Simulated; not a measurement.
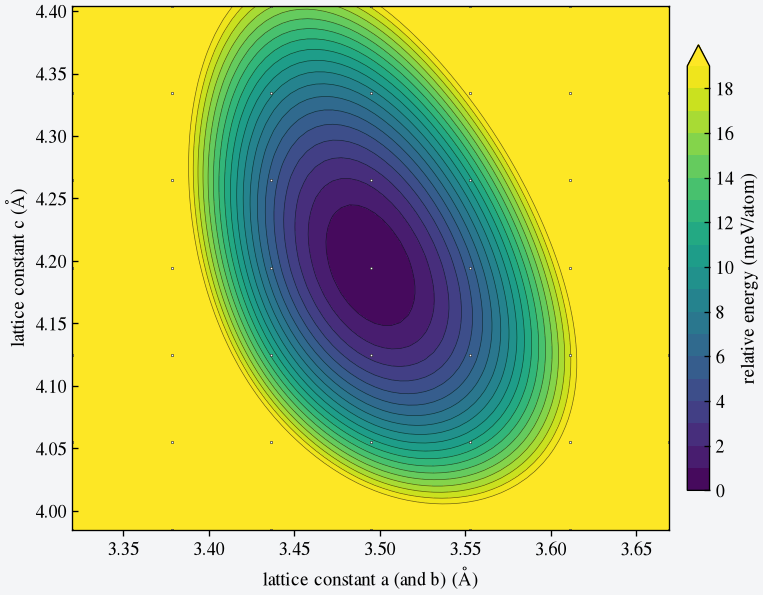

MgO (P6_3/mmc, No. 194; 4 atoms in the cell). 
- The energy is mapped over the lattice constants a and c of the conventional cell.
- The first coordinate is: lattice constant a (and b); the second: lattice constant c.
- Nothing is relaxed (symmetry fixes all fractional coordinates).
- The scan uses a 7 × 7 grid.
- All energies are given in meV/atom relative to the lowest grid point.
- The calculation used DFT PBEsol, scalar-relativistic, plane waves, PAW. Settings: cutoff 520 eV, k-mesh 9×9×6 in the order of the run's cell vectors, gaussian smearing 0.05 eV, no spin polarisation.

The picture shows filled contours, dots at the grid points, one colour for all values above the top of the scale. Between grid points the surface is interpolated.

**Where is the minimum, and how stiff is the well along each coordinate?**

The interpolated minimum is at lattice constant a (and b) ≈ 3.495 Å, lattice constant c ≈ 4.195 Å. The curvatures there are about 14 eV/Å² and 4.1 eV/Å², with a cross term of about 2.8 eV/Å² (per cell of 4 atoms). Round the minimum the valley is somewhat tilted: raising lattice constant a (and b) shifts the best value of lattice constant c downwards (coupling k₁₂/√(k₁₁k₂₂) about 0.4).

PAW datasets: the set soft_1.

Cost: the run behind this (4 atoms in its input) took 6.5 min (wall time) on one thread of Arm Neoverse N1. Command: `dft run input.yaml --threads 1 --pin off --max-ram 2048MiB --backend cpu --events-out ev --progress --plain --runs-dir out`. The host was shared, so the time is rough. The program was a development build.
